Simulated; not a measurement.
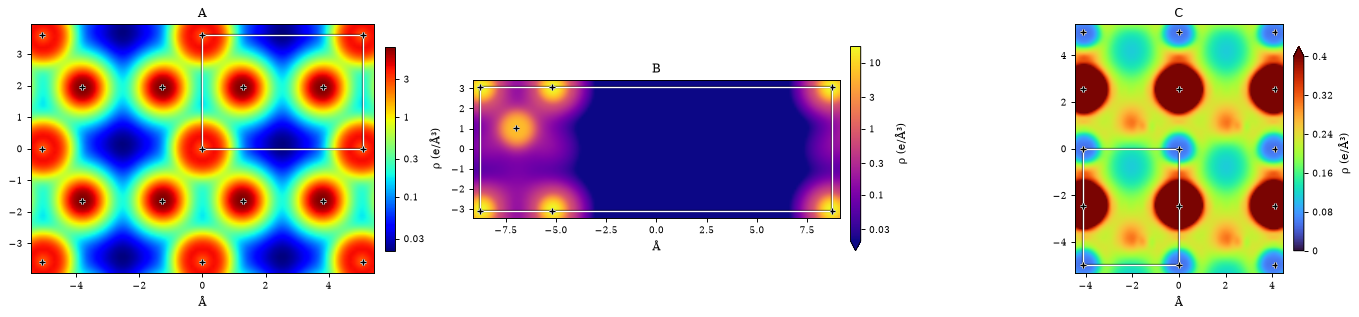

The valence pseudo-density of 3 systems, each on a plane through atoms (crosses mark nuclei in the plane).

Level of theory: DFT r2SCAN, scalar-relativistic, plane waves, PAW.

System 1: ZrO2, the (100) plane of the conventional cell. Space group Imm2; changed on purpose from its base cell (all O atoms moved -0.150 Å, as atom 2 along Cartesian [1 -1 0]); not relaxed (largest force 0.9 eV/Å); computed pressure about 2 GPa in this cell.

```
CELL_PARAMETERS angstrom
2.54472 2.54472 0.00000
0.00000 0.00000 -5.08944
-2.54472 2.54472 0.00000
ATOMIC_POSITIONS crystal
Zr 0.50000 0.50000 0.50000
Zr 0.00000 0.00000 0.00000
O 0.50000 0.75000 0.04168
O 0.00000 0.25000 0.54168
O 0.00000 0.75000 0.54168
O 0.50000 0.25000 0.04168
```

System 2: Al3Cu2, the (010) plane of the conventional cell. Space group P-3m1; a structure from a database of computed crystals, not necessarily the ambient phase; computed without spin polarisation.

System 3: Te2Mo, the (110) plane of the conventional cell. Space group P-6m2; a structure from a database of computed crystals, not necessarily the ambient phase; computed without spin polarisation.

```
Te Mo
1.0
     3.56126    0.00000    0.00000
    -1.78063    3.08414    0.00000
     0.00000    0.00000   17.52380
Te Mo
2 1
Direct
  0.33333 0.66667 0.89791
  0.33333 0.66667 0.10209
  0.00000 0.00000 0.00000
```

### Which map belongs to which system?

Panel A is system 1, ZrO2: the plane holds Zr and O. Zr–O (2.08 Å): ρ at the midpoint is about 0.71 e/Å³. Panel B is system 3, Te2Mo: the plane holds Te and Mo. Te–Mo (2.73 Å): ρ is about 0.46 e/Å³ halfway. Panel C is system 2, Al3Cu2: the plane holds Al and Cu. Al–Cu (2.45 Å): ρ at the midpoint is about 0.33 e/Å³.

Wall-clock times: r2SCAN single point (2 runs, 3 to 5 atoms), 26 s to 1.8 min each on one thread of Intel Xeon at 2.5 GHz (Skylake/Cascade Lake); r2SCAN cell relaxation (3 atoms), 72 s on one thread of Intel Xeon 6975P-C (Granite Rapids). Launch command: `dft run input.yaml --threads 1 --pin off --max-ram 2560MiB --backend cpu --events-out ev --progress --plain --runs-dir out`. The times give a sense of scale, and aren't a controlled comparison. The hosts were shared, so the times are rough. The program was a development build.
